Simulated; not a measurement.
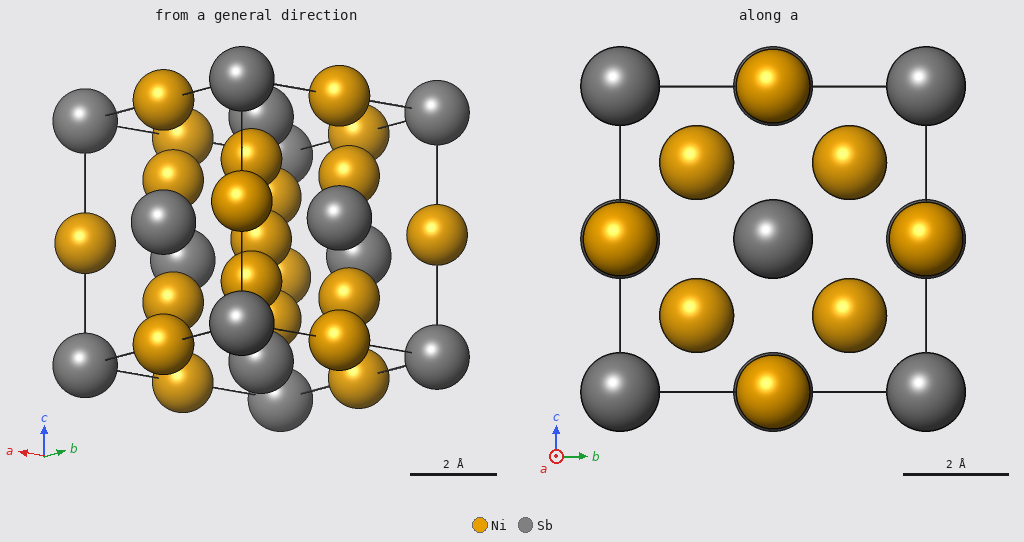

The figure gives a spheres-only picture of the atoms, viewed from a general direction and along the a axis. The conventional unit cell is drawn as a box.

### What ratio of elements does the structure have?

Ni3Sb. The cell holds 12 Ni, 4 Sb, counting shared atoms by their share.

### What lattice type does the structure have?

Face-centred cubic.

### Determine the space group.

Fm-3m (No. 225), with Ni on 4b, Ni on 8c and Sb on 4a.

### Identify the structure type.

D0₃ (BiF₃ or Fe₃Al type).

The cell started as a structure listed in the Materials Project. Earlier steps of the study may have refined or changed the cell and positions. It was run through an electronic-structure code as a DFT input.

At this level of theory the cell isn't at rest (compressed, at 7 GPa), so its distances can differ from those at equilibrium, the more so the softer the solid.

The PBE single point with spin-orbit coupling behind this (4 atoms in its input) took 12 s on 4 threads of Intel Xeon Platinum 8259CL (Skylake/Cascade Lake), with a peak memory of 0.82 GiB. The host was shared, so the time is rough. The program was a development build.
